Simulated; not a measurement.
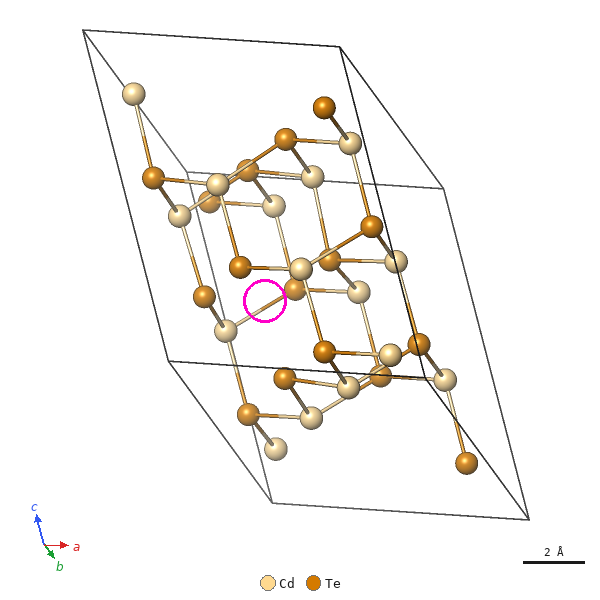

The figure gives a ball-and-stick picture of the atoms, viewed from a general direction. The supercell is outlined; an atom on or near a face, edge or corner is repeated at each equivalent position. The host is CdTe, in a cell of 32 sites, and the cell is neutral. A ring marks the defect's site.

Where does the cell differ from the host, and how?

A cadmium vacancy. Around the empty site lie four Te at about 2.7 Å.

Method: DFT PBE, scalar-relativistic, plane waves, PAW; plane-wave cutoff 420 eV, k-point mesh 2×2×2, Gaussian smearing of 0.01 eV, collinear spins.

Does the defect leave unpaired spin?

Yes, a net moment of 2.0 μB per cell in this solution, though bands are partly filled on the k-mesh, so it needn't be a moment of the defect.

The atoms were relaxed in the host's cell with the program, DFT PBE, scalar-relativistic, plane waves, PAW.

Time and hardware: the PBE relaxation behind this (31 atoms in its input) took 9.4 min of wall time on 4 threads of virtual AMD Turin (Zen 5), with a peak memory of 7.1 GiB. The machine was shared, so the time is rough. The program was a development build.
